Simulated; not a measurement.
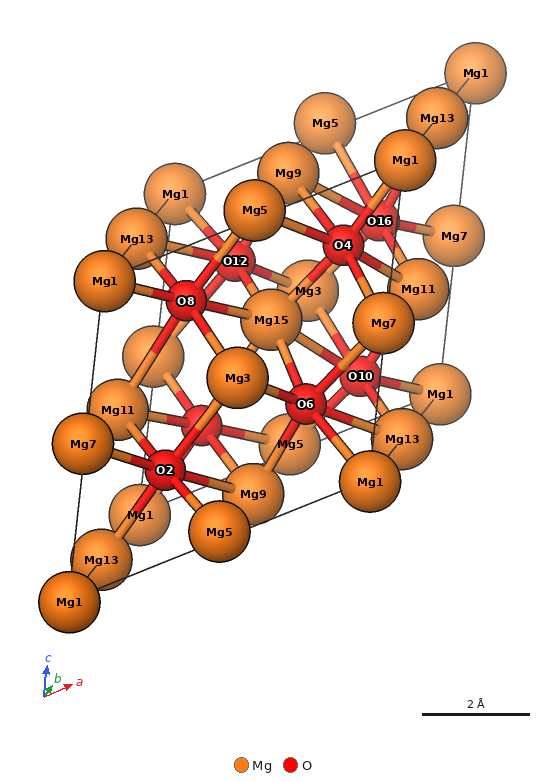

*The structure as given in the input (ball-and-stick view of the cell of the calculation, set on other vectors, seen slightly off an axis; atoms are numbered from 1 in the order of the input).*

Near neighbours in the crystal (not all of them lie inside the picture): Mg has 6 O at 1.93 to 2.57 Å; O has 6 Mg at 1.93 to 2.57 Å.

**Molecular dynamics, with input and output: MgO (part 1 of 4)**

- system: MgO (P1, 16 atoms in the cell)
- method: DFT PBE, scalar-relativistic, plane waves, PAW, no spin polarisation

The structure derives from an entry of the Crystallography Open Database. It belongs to a series of runs on one base structure; here: dynamics from the last frame of the run before. Figures and captions count atoms from 1; the log counts them from 0 in places.

## What the program printed
```
Warning: md: disabling space-group detection — thermal motion breaks the input geometry's symmetry, so no spatial operation reduces the k-mesh or symmetrises the density; time reversal is kept, so that k and −k are solved as one point where they differ and the mesh holds both, and exact exchange and, on two spinor components, a DFT+U term hold to it where the run has them: on two components no moment then forms, and a state that bears one, which a typed moment (crystal.atoms[].spin; refused beside efield: under a hybrid functional) reaches, can lie lower, under hf by electronvolts; crystal.symmetry.detect: false (a key that needs symmetry detection or time reversal refuses this as the deck is read) with time_reversal: false beside it drops time reversal too
Engine: dft, aarch64-unknown-linux-gnu
Pseudopotentials: kind: paw
Pseudopotential: Mg, paw, valence charge 10, recommended cutoff 420 eV (normal), Mg.paw
Pseudopotential: O, paw, valence charge 6, recommended cutoff 420 eV (normal), O.paw
Functional definition: PBE
  parameter kappa = 0.804
  parameter beta = 0.06672455060314922
  exchange = pbe_x(kappa = kappa, mu = beta*pi^2/3)
  correlation = pbe_c(beta = beta)
Crystal: 16 atoms, lattice volume = 170.845 Å³
Basis set: ecut = 420 eV, 3383 PW (Γ), exchange–correlation on 90×90×90 points (8 copies of the dense FFT grid, shifted against one another)
Bands: 80, of which v1, the nominal top of the filled ones, is band 64 counted from 1 (63 counted from 0)
Symmetry: 1 space group operations
k-points: 8
Non-local potential: Mg, projectors of the file, l = 0: 3, l = 1: 2, l = 2: 1
Non-local potential: O, projectors of the file, l = 0: 2, l = 1: 2, l = 2: 1
PAW form: soft (Blöchl's): semilocal exchange-correlation on the pseudo side does not see the compensation charge
PAW one-centre angular grid: Mg, 110 points (default); XC on 64 Gauss nodes
PAW one-centre angular grid: O, 110 points (default); XC on 64 Gauss nodes
Initial density: superposition of atomic densities (neutral atoms: chi_scale 0, normalization atom), corrected by the library's trained network
Initial wavefunctions: pseudopotential atomic-orbital guess
Functional: x = pbe(κ = 0.804, μ = 0.2195149727645171), c = pbe(β = 0.06672455060314922)
SCF iter   1: F=—  HF=-19950.749216 eV  |F-HF|=—  |Δ(HF+E_count)|=         —  Δρ=1.12e-3  dr2=1.72e-3  ethr=1.77e-3  ⟨swp⟩=5.9  Hψ=2638  notcnv=0  defer=22
preconditioner: auto → Resta (q_TF=auto, 2.600 Å⁻¹)  ε∞=3.5  [insulator: Δε(μ)=3.302 eV  Ē_g=14.427 eV  σ=0.050 eV  W_gap=1.00  n_scr=58 (ndim 8)  ℏωp=22.7 eV  f_vac=0.000  D(μ)=0.00/eV (n_scr^D=0)  ε∞_Penn≈3.5]
SCF iter   2: F=—  HF=-19950.749679 eV  |F-HF|=—  |Δ(HF+E_count)|=   4.63e-4  Δρ=5.09e-4  dr2=3.37e-4  ethr=1.34e-6  ⟨swp⟩=2.1  Hψ=1232  notcnv=0  defer=55
SCF iter   3: F=—  HF=-19950.750002 eV  |F-HF|=—  |Δ(HF+E_count)|=   3.23e-4  Δρ=1.30e-4  dr2=3.78e-5  ethr=2.64e-7  ⟨swp⟩=2.0  Hψ=759  notcnv=0  defer=55
SCF iter   4: F=—  HF=-19950.750026 eV  |F-HF|=—  |Δ(HF+E_count)|=   2.41e-5  Δρ=2.70e-5  dr2=1.68e-6  ethr=2.96e-8  ⟨swp⟩=2.0  Hψ=774  notcnv=0  defer=55
SCF iter   5: F=—  HF=-19950.750118 eV  |F-HF|=—  |Δ(HF+E_count)|=   9.14e-5  Δρ=6.67e-6  dr2=1.08e-7  ethr=1.31e-9  ⟨swp⟩=2.0  Hψ=775  notcnv=0  defer=55
SCF iter   6: F=-19950.750118 eV  HF=-19950.750118 eV  |F-HF|=6.96e-9  |Δ(HF+E_count)|=   1.44e-8  Δρ=2.37e-6  dr2=1.17e-8  ethr=1.25e-11  ⟨swp⟩=4.0  Hψ=2208  notcnv=0
SCF 1 converged in 6 iterations: F = -19950.750118 eV  dr2 = 1.17e-8
  greatest PAW one-centre occupation: 1.000 electrons in one spin orbital (limit 2), on the Mg atom at site 14 (counted from 0), in its partial waves of l = 0
md step     0: t =     0.00 fs  T =  1462.5 K  F+E_penalty+E_count = -19950.75011786 eV  E_kin = 3.024684 eV  (6 SCF iters)
Initial density: handed on by an earlier stage of this run
Initial wavefunctions: those handed on with the density
iter 1 solved again at ethr=6.14e-6 eV; its pass at ethr=3.10e-3 eV (dr2=7.86e-3 eV) is discarded
SCF iter   1: F=—  HF=-19950.694174 eV  |F-HF|=—  |Δ(HF+E_count)|=         —  Δρ=2.45e-3  dr2=8.12e-3  ethr=6.14e-6  ⟨swp⟩=2.9  Hψ=3019  notcnv=0
preconditioner: auto → Resta (q_TF=auto, 2.600 Å⁻¹)  ε∞=3.5  [insulator: Δε(μ)=3.253 eV  Ē_g=14.418 eV  σ=0.050 eV  W_gap=1.00  n_scr=58 (ndim 8)  ℏωp=22.7 eV  f_vac=0.000  D(μ)=0.00/eV (n_scr^D=0)  ε∞_Penn≈3.5]
SCF iter   2: F=—  HF=-19950.692595 eV  |F-HF|=—  |Δ(HF+E_count)|=   1.58e-3  Δρ=1.33e-3  dr2=2.45e-3  ethr=6.14e-6  ⟨swp⟩=1.0  Hψ=640  notcnv=0
SCF iter   3: F=—  HF=-19950.692072 eV  |F-HF|=—  |Δ(HF+E_count)|=   5.23e-4  Δρ=1.25e-4  dr2=2.27e-5  ethr=1.92e-6  ⟨swp⟩=2.0  Hψ=1080  notcnv=0
SCF iter   4: F=—  HF=-19950.692099 eV  |F-HF|=—  |Δ(HF+E_count)|=   2.64e-5  Δρ=3.35e-5  dr2=1.60e-6  ethr=1.77e-8  ⟨swp⟩=2.0  Hψ=828  notcnv=0
SCF iter   5: F=—  HF=-19950.692201 eV  |F-HF|=—  |Δ(HF+E_count)|=   1.03e-4  Δρ=6.54e-6  dr2=1.08e-7  ethr=1.25e-9  ⟨swp⟩=2.0  Hψ=896  notcnv=0
SCF iter   6: F=-19950.692201 eV  HF=-19950.692201 eV  |F-HF|=4.43e-9  |Δ(HF+E_count)|=   1.46e-8  Δρ=1.41e-6  dr2=7.71e-9  ethr=1.25e-11  ⟨swp⟩=4.0  Hψ=2200  notcnv=0
SCF 2 converged in 6 iterations: F = -19950.692201 eV  dr2 = 7.71e-9
md step     1: t =     1.00 fs  T =  1486.9 K  F+E_penalty+E_count = -19950.69220110 eV  E_kin = 3.075161 eV  (6 SCF iters)
[... from here on the SCF iterations and repeated set-up lines of each step are left out, up to the last step ...]
SCF 3 converged in 6 iterations: F = -19950.619011 eV  dr2 = 8.13e-9
md step     2: t =     2.00 fs  T =  1542.9 K  F+E_penalty+E_count = -19950.61901069 eV  E_kin = 3.190898 eV  (6 SCF iters)
md step     3: t =     3.00 fs  T =  1473.7 K  F+E_penalty+E_count = -19950.53169898 eV  E_kin = 3.047866 eV  (6 SCF iters)
md step     4: t =     4.00 fs  T =  1328.0 K  F+E_penalty+E_count = -19950.43455777 eV  E_kin = 2.746483 eV  (6 SCF iters)
md step     5: t =     5.00 fs  T =  1295.7 K  F+E_penalty+E_count = -19950.33408242 eV  E_kin = 2.679655 eV  (5 SCF iters)
md step     6: t =     6.00 fs  T =  1309.1 K  F+E_penalty+E_count = -19950.22840525 eV  E_kin = 2.707378 eV  (4 SCF iters)
md step     7: t =     7.00 fs  T =  1215.1 K  F+E_penalty+E_count = -19950.11706134 eV  E_kin = 2.513003 eV  (4 SCF iters)
md step     8: t =     8.00 fs  T =  1061.7 K  F+E_penalty+E_count = -19950.00692628 eV  E_kin = 2.195808 eV  (5 SCF iters)
md step     9: t =     9.00 fs  T =  1122.0 K  F+E_penalty+E_count = -19949.90425703 eV  E_kin = 2.320375 eV  (4 SCF iters)
md step    10: t =    10.00 fs  T =  1138.7 K  F+E_penalty+E_count = -19949.80625405 eV  E_kin = 2.354968 eV  (6 SCF iters)
md step    11: t =    11.00 fs  T =  1140.8 K  F+E_penalty+E_count = -19949.71910006 eV  E_kin = 2.359339 eV  (5 SCF iters)
md step    12: t =    12.00 fs  T =  1174.5 K  F+E_penalty+E_count = -19949.64878581 eV  E_kin = 2.428976 eV  (4 SCF iters)
md step    13: t =    13.00 fs  T =  1135.2 K  F+E_penalty+E_count = -19949.59496793 eV  E_kin = 2.347763 eV  (5 SCF iters)
md step    14: t =    14.00 fs  T =  1139.2 K  F+E_penalty+E_count = -19949.54788145 eV  E_kin = 2.355951 eV  (4 SCF iters)
md step    15: t =    15.00 fs  T =  1055.3 K  F+E_penalty+E_count = -19949.50794265 eV  E_kin = 2.182566 eV  (4 SCF iters)
md step    16: t =    16.00 fs  T =   966.6 K  F+E_penalty+E_count = -19949.48541471 eV  E_kin = 1.999155 eV  (4 SCF iters)
md step    17: t =    17.00 fs  T =   943.4 K  F+E_penalty+E_count = -19949.47471988 eV  E_kin = 1.951075 eV  (4 SCF iters)
md step    18: t =    18.00 fs  T =   953.3 K  F+E_penalty+E_count = -19949.47519991 eV  E_kin = 1.971500 eV  (5 SCF iters)
md step    19: t =    19.00 fs  T =   924.6 K  F+E_penalty+E_count = -19949.48632563 eV  E_kin = 1.912151 eV  (4 SCF iters)
md step    20: t =    20.00 fs  T =   956.3 K  F+E_penalty+E_count = -19949.51467775 eV  E_kin = 1.977854 eV  (6 SCF iters)
md step    21: t =    21.00 fs  T =  1055.6 K  F+E_penalty+E_count = -19949.55986511 eV  E_kin = 2.183111 eV  (5 SCF iters)
md step    22: t =    22.00 fs  T =  1116.9 K  F+E_penalty+E_count = -19949.61797591 eV  E_kin = 2.309890 eV  (5 SCF iters)
md step    23: t =    23.00 fs  T =  1163.8 K  F+E_penalty+E_count = -19949.69444582 eV  E_kin = 2.406888 eV  (4 SCF iters)
md step    24: t =    24.00 fs  T =  1399.5 K  F+E_penalty+E_count = -19949.77825037 eV  E_kin = 2.894368 eV  (5 SCF iters)
md step    25: t =    25.00 fs  T =  1425.6 K  F+E_penalty+E_count = -19949.85839969 eV  E_kin = 2.948291 eV  (4 SCF iters)
md step    26: t =    26.00 fs  T =  1567.1 K  F+E_penalty+E_count = -19949.93469650 eV  E_kin = 3.241028 eV  (5 SCF iters)
md step    27: t =    27.00 fs  T =  1649.8 K  F+E_penalty+E_count = -19950.00814628 eV  E_kin = 3.412033 eV  (5 SCF iters)
md step    28: t =    28.00 fs  T =  1665.4 K  F+E_penalty+E_count = -19950.06632262 eV  E_kin = 3.444338 eV  (4 SCF iters)
md step    29: t =    29.00 fs  T =  1646.1 K  F+E_penalty+E_count = -19950.10134290 eV  E_kin = 3.404414 eV  (5 SCF iters)
md step    30: t =    30.00 fs  T =  1715.3 K  F+E_penalty+E_count = -19950.12182446 eV  E_kin = 3.547415 eV  (6 SCF iters)
md step    31: t =    31.00 fs  T =  1747.8 K  F+E_penalty+E_count = -19950.12984208 eV  E_kin = 3.614734 eV  (5 SCF iters)
md step    32: t =    32.00 fs  T =  1716.9 K  F+E_penalty+E_count = -19950.11201970 eV  E_kin = 3.550812 eV  (4 SCF iters)
md step    33: t =    33.00 fs  T =  1663.1 K  F+E_penalty+E_count = -19950.06048724 eV  E_kin = 3.439504 eV  (4 SCF iters)
md step    34: t =    34.00 fs  T =  1796.2 K  F+E_penalty+E_count = -19949.97980752 eV  E_kin = 3.714872 eV  (5 SCF iters)
md step    35: t =    35.00 fs  T =  1737.5 K  F+E_penalty+E_count = -19949.87611448 eV  E_kin = 3.593457 eV  (5 SCF iters)
md step    36: t =    36.00 fs  T =  1748.3 K  F+E_penalty+E_count = -19949.75308437 eV  E_kin = 3.615823 eV  (4 SCF iters)
md step    37: t =    37.00 fs  T =  1617.2 K  F+E_penalty+E_count = -19949.61233722 eV  E_kin = 3.344703 eV  (5 SCF iters)
md step    38: t =    38.00 fs  T =  1576.6 K  F+E_penalty+E_count = -19949.45904121 eV  E_kin = 3.260644 eV  (4 SCF iters)
md step    39: t =    39.00 fs  T =  1468.7 K  F+E_penalty+E_count = -19949.30553135 eV  E_kin = 3.037525 eV  (5 SCF iters)
md step    40: t =    40.00 fs  T =  1506.2 K  F+E_penalty+E_count = -19949.15530953 eV  E_kin = 3.115157 eV  (6 SCF iters)
md step    41: t =    41.00 fs  T =  1492.6 K  F+E_penalty+E_count = -19948.99307090 eV  E_kin = 3.086961 eV  (4 SCF iters)
md step    42: t =    42.00 fs  T =  1406.8 K  F+E_penalty+E_count = -19948.82697484 eV  E_kin = 2.909591 eV  (5 SCF iters)
md step    43: t =    43.00 fs  T =  1379.5 K  F+E_penalty+E_count = -19948.67777982 eV  E_kin = 2.853096 eV  (4 SCF iters)
md step    44: t =    44.00 fs  T =  1327.9 K  F+E_penalty+E_count = -19948.55432795 eV  E_kin = 2.746255 eV  (5 SCF iters)
md step    45: t =    45.00 fs  T =  1363.3 K  F+E_penalty+E_count = -19948.45800047 eV  E_kin = 2.819619 eV  (5 SCF iters)
md step    46: t =    46.00 fs  T =  1308.9 K  F+E_penalty+E_count = -19948.39472780 eV  E_kin = 2.706957 eV  (5 SCF iters)
md step    47: t =    47.00 fs  T =  1340.4 K  F+E_penalty+E_count = -19948.36449820 eV  E_kin = 2.772217 eV  (5 SCF iters)
md step    48: t =    48.00 fs  T =  1254.5 K  F+E_penalty+E_count = -19948.36815611 eV  E_kin = 2.594480 eV  (4 SCF iters)
md step    49: t =    49.00 fs  T =  1269.8 K  F+E_penalty+E_count = -19948.39427381 eV  E_kin = 2.626079 eV  (5 SCF iters)
md step    50: t =    50.00 fs  T =  1277.2 K  F+E_penalty+E_count = -19948.43515410 eV  E_kin = 2.641445 eV  (6 SCF iters)
md step    51: t =    51.00 fs  T =  1197.4 K  F+E_penalty+E_count = -19948.50001745 eV  E_kin = 2.476394 eV  (5 SCF iters)
md step    52: t =    52.00 fs  T =  1320.8 K  F+E_penalty+E_count = -19948.58663712 eV  E_kin = 2.731631 eV  (5 SCF iters)
md step    53: t =    53.00 fs  T =  1346.7 K  F+E_penalty+E_count = -19948.68550032 eV  E_kin = 2.785157 eV  (5 SCF iters)
md step    54: t =    54.00 fs  T =  1422.6 K  F+E_penalty+E_count = -19948.79410622 eV  E_kin = 2.942218 eV  (5 SCF iters)
md step    55: t =    55.00 fs  T =  1438.4 K  F+E_penalty+E_count = -19948.91085291 eV  E_kin = 2.974836 eV  (4 SCF iters)
md step    56: t =    56.00 fs  T =  1396.4 K  F+E_penalty+E_count = -19949.02098914 eV  E_kin = 2.888027 eV  (5 SCF iters)
md step    57: t =    57.00 fs  T =  1372.6 K  F+E_penalty+E_count = -19949.12435654 eV  E_kin = 2.838719 eV  (4 SCF iters)
md step    58: t =    58.00 fs  T =  1316.1 K  F+E_penalty+E_count = -19949.22260989 eV  E_kin = 2.721927 eV  (5 SCF iters)
md step    59: t =    59.00 fs  T =  1347.4 K  F+E_penalty+E_count = -19949.32203581 eV  E_kin = 2.786582 eV  (5 SCF iters)
md step    60: t =    60.00 fs  T =  1282.6 K  F+E_penalty+E_count = -19949.42580710 eV  E_kin = 2.652533 eV  (6 SCF iters)
md step    61: t =    61.00 fs  T =  1242.1 K  F+E_penalty+E_count = -19949.52199403 eV  E_kin = 2.568878 eV  (4 SCF iters)
md step    62: t =    62.00 fs  T =  1390.4 K  F+E_penalty+E_count = -19949.61282279 eV  E_kin = 2.875543 eV  (5 SCF iters)
md step    63: t =    63.00 fs  T =  1461.3 K  F+E_penalty+E_count = -19949.69909676 eV  E_kin = 3.022234 eV  (5 SCF iters)
md step    64: t =    64.00 fs  T =  1482.3 K  F+E_penalty+E_count = -19949.77236983 eV  E_kin = 3.065571 eV  (5 SCF iters)
md step    65: t =    65.00 fs  T =  1475.4 K  F+E_penalty+E_count = -19949.83172488 eV  E_kin = 3.051403 eV  (5 SCF iters)
md step    66: t =    66.00 fs  T =  1454.8 K  F+E_penalty+E_count = -19949.87766214 eV  E_kin = 3.008775 eV  (4 SCF iters)
md step    67: t =    67.00 fs  T =  1520.8 K  F+E_penalty+E_count = -19949.91110300 eV  E_kin = 3.145201 eV  (4 SCF iters)
md step    68: t =    68.00 fs  T =  1580.9 K  F+E_penalty+E_count = -19949.93122176 eV  E_kin = 3.269591 eV  (4 SCF iters)
md step    69: t =    69.00 fs  T =  1647.0 K  F+E_penalty+E_count = -19949.93635927 eV  E_kin = 3.406261 eV  (4 SCF iters)
md step    70: t =    70.00 fs  T =  1612.6 K  F+E_penalty+E_count = -19949.92744903 eV  E_kin = 3.335174 eV  (6 SCF iters)
md step    71: t =    71.00 fs  T =  1654.9 K  F+E_penalty+E_count = -19949.89976386 eV  E_kin = 3.422497 eV  (4 SCF iters)
md step    72: t =    72.00 fs  T =  1660.7 K  F+E_penalty+E_count = -19949.85542853 eV  E_kin = 3.434683 eV  (5 SCF iters)
md step    73: t =    73.00 fs  T =  1546.4 K  F+E_penalty+E_count = -19949.79349685 eV  E_kin = 3.198250 eV  (5 SCF iters)
md step    74: t =    74.00 fs  T =  1496.9 K  F+E_penalty+E_count = -19949.72073911 eV  E_kin = 3.095824 eV  (5 SCF iters)
md step    75: t =    75.00 fs  T =  1434.5 K  F+E_penalty+E_count = -19949.64930701 eV  E_kin = 2.966778 eV  (5 SCF iters)
md step    76: t =    76.00 fs  T =  1306.6 K  F+E_penalty+E_count = -19949.58918367 eV  E_kin = 2.702226 eV  (5 SCF iters)
md step    77: t =    77.00 fs  T =  1357.9 K  F+E_penalty+E_count = -19949.54299033 eV  E_kin = 2.808404 eV  (4 SCF iters)
md step    78: t =    78.00 fs  T =  1443.8 K  F+E_penalty+E_count = -19949.50304856 eV  E_kin = 2.986109 eV  (4 SCF iters)
md step    79: t =    79.00 fs  T =  1426.6 K  F+E_penalty+E_count = -19949.46756662 eV  E_kin = 2.950455 eV  (4 SCF iters)
md step    80: t =    80.00 fs  T =  1448.7 K  F+E_penalty+E_count = -19949.42946554 eV  E_kin = 2.996125 eV  (6 SCF iters)
md step    81: t =    81.00 fs  T =  1427.0 K  F+E_penalty+E_count = -19949.39267798 eV  E_kin = 2.951257 eV  (5 SCF iters)
md step    82: t =    82.00 fs  T =  1599.6 K  F+E_penalty+E_count = -19949.36408311 eV  E_kin = 3.308159 eV  (5 SCF iters)
md step    83: t =    83.00 fs  T =  1535.2 K  F+E_penalty+E_count = -19949.33429736 eV  E_kin = 3.174986 eV  (5 SCF iters)
md step    84: t =    84.00 fs  T =  1522.6 K  F+E_penalty+E_count = -19949.30532655 eV  E_kin = 3.148947 eV  (5 SCF iters)
md step    85: t =    85.00 fs  T =  1474.5 K  F+E_penalty+E_count = -19949.28147239 eV  E_kin = 3.049535 eV  (5 SCF iters)
md step    86: t =    86.00 fs  T =  1520.3 K  F+E_penalty+E_count = -19949.26886884 eV  E_kin = 3.144199 eV  (5 SCF iters)
md step    87: t =    87.00 fs  T =  1435.6 K  F+E_penalty+E_count = -19949.27573430 eV  E_kin = 2.969112 eV  (5 SCF iters)
md step    88: t =    88.00 fs  T =  1430.1 K  F+E_penalty+E_count = -19949.29602252 eV  E_kin = 2.957737 eV  (4 SCF iters)
md step    89: t =    89.00 fs  T =  1412.5 K  F+E_penalty+E_count = -19949.32383807 eV  E_kin = 2.921231 eV  (4 SCF iters)
md step    90: t =    90.00 fs  T =  1340.9 K  F+E_penalty+E_count = -19949.35614973 eV  E_kin = 2.773218 eV  (6 SCF iters)
md step    91: t =    91.00 fs  T =  1314.3 K  F+E_penalty+E_count = -19949.40194352 eV  E_kin = 2.718121 eV  (5 SCF iters)
md step    92: t =    92.00 fs  T =  1306.1 K  F+E_penalty+E_count = -19949.46395249 eV  E_kin = 2.701325 eV  (5 SCF iters)
md step    93: t =    93.00 fs  T =  1347.8 K  F+E_penalty+E_count = -19949.53621889 eV  E_kin = 2.787530 eV  (5 SCF iters)
md step    94: t =    94.00 fs  T =  1459.2 K  F+E_penalty+E_count = -19949.62222772 eV  E_kin = 3.017880 eV  (4 SCF iters)
md step    95: t =    95.00 fs  T =  1561.2 K  F+E_penalty+E_count = -19949.71832393 eV  E_kin = 3.228882 eV  (5 SCF iters)
md step    96: t =    96.00 fs  T =  1647.1 K  F+E_penalty+E_count = -19949.81484147 eV  E_kin = 3.406458 eV  (5 SCF iters)
md step    97: t =    97.00 fs  T =  1642.2 K  F+E_penalty+E_count = -19949.90130600 eV  E_kin = 3.396253 eV  (4 SCF iters)
md step    98: t =    98.00 fs  T =  1674.6 K  F+E_penalty+E_count = -19949.97719502 eV  E_kin = 3.463358 eV  (4 SCF iters)
md step    99: t =    99.00 fs  T =  1715.9 K  F+E_penalty+E_count = -19950.03943574 eV  E_kin = 3.548815 eV  (4 SCF iters)
md step   100: t =   100.00 fs  T =  1643.3 K  F+E_penalty+E_count = -19950.09103969 eV  E_kin = 3.398657 eV  (6 SCF iters)
md step   101: t =   101.00 fs  T =  1665.0 K  F+E_penalty+E_count = -19950.14054833 eV  E_kin = 3.443544 eV  (5 SCF iters)
md step   102: t =   102.00 fs  T =  1838.2 K  F+E_penalty+E_count = -19950.17993006 eV  E_kin = 3.801747 eV  (5 SCF iters)
md step   103: t =   103.00 fs  T =  1825.3 K  F+E_penalty+E_count = -19950.20399324 eV  E_kin = 3.775115 eV  (4 SCF iters)
md step   104: t =   104.00 fs  T =  1988.9 K  F+E_penalty+E_count = -19950.21296273 eV  E_kin = 4.113310 eV  (5 SCF iters)
md step   105: t =   105.00 fs  T =  1934.8 K  F+E_penalty+E_count = -19950.20421027 eV  E_kin = 4.001458 eV  (4 SCF iters)
md step   106: t =   106.00 fs  T =  1984.0 K  F+E_penalty+E_count = -19950.18237868 eV  E_kin = 4.103167 eV  (5 SCF iters)
md step   107: t =   107.00 fs  T =  2007.9 K  F+E_penalty+E_count = -19950.15395297 eV  E_kin = 4.152629 eV  (5 SCF iters)
md step   108: t =   108.00 fs  T =  1968.4 K  F+E_penalty+E_count = -19950.11647464 eV  E_kin = 4.070889 eV  (4 SCF iters)
md step   109: t =   109.00 fs  T =  1925.0 K  F+E_penalty+E_count = -19950.06539639 eV  E_kin = 3.981209 eV  (5 SCF iters)
md step   110: t =   110.00 fs  T =  1837.8 K  F+E_penalty+E_count = -19950.00164215 eV  E_kin = 3.800935 eV  (6 SCF iters)
md step   111: t =   111.00 fs  T =  1729.9 K  F+E_penalty+E_count = -19949.92994525 eV  E_kin = 3.577624 eV  (5 SCF iters)
md step   112: t =   112.00 fs  T =  1713.8 K  F+E_penalty+E_count = -19949.85054001 eV  E_kin = 3.544373 eV  (4 SCF iters)
md step   113: t =   113.00 fs  T =  1772.1 K  F+E_penalty+E_count = -19949.76915608 eV  E_kin = 3.665087 eV  (5 SCF iters)
md step   114: t =   114.00 fs  T =  1653.2 K  F+E_penalty+E_count = -19949.69626822 eV  E_kin = 3.419128 eV  (5 SCF iters)
md step   115: t =   115.00 fs  T =  1615.1 K  F+E_penalty+E_count = -19949.62690917 eV  E_kin = 3.340366 eV  (5 SCF iters)
md step   116: t =   116.00 fs  T =  1561.3 K  F+E_penalty+E_count = -19949.55574416 eV  E_kin = 3.229051 eV  (4 SCF iters)
md step   117: t =   117.00 fs  T =  1481.1 K  F+E_penalty+E_count = -19949.48353740 eV  E_kin = 3.063214 eV  (4 SCF iters)
md step   118: t =   118.00 fs  T =  1435.2 K  F+E_penalty+E_count = -19949.40814034 eV  E_kin = 2.968208 eV  (4 SCF iters)
md step   119: t =   119.00 fs  T =  1306.2 K  F+E_penalty+E_count = -19949.33460790 eV  E_kin = 2.701497 eV  (5 SCF iters)
md step   248: t =   248.00 fs  T =  2490.4 K  F+E_penalty+E_count = -19949.81063991 eV  E_kin = 5.150467 eV  (5 SCF iters)
SCF 250 converged in 4 iterations: F = -19949.803777 eV  dr2 = 1.23e-8
```

Run time: the PBE dynamics run behind this (16 atoms in its input) needed 13 min of wall time on one thread of Arm Neoverse V2, with a peak memory of 0.54 GiB. Command: `dft run input.yaml --threads 1 --pin off --max-ram 3072MiB --backend cpu --events-out ev --progress --plain --runs-dir out`. The host was shared with other jobs. The program was a development build.
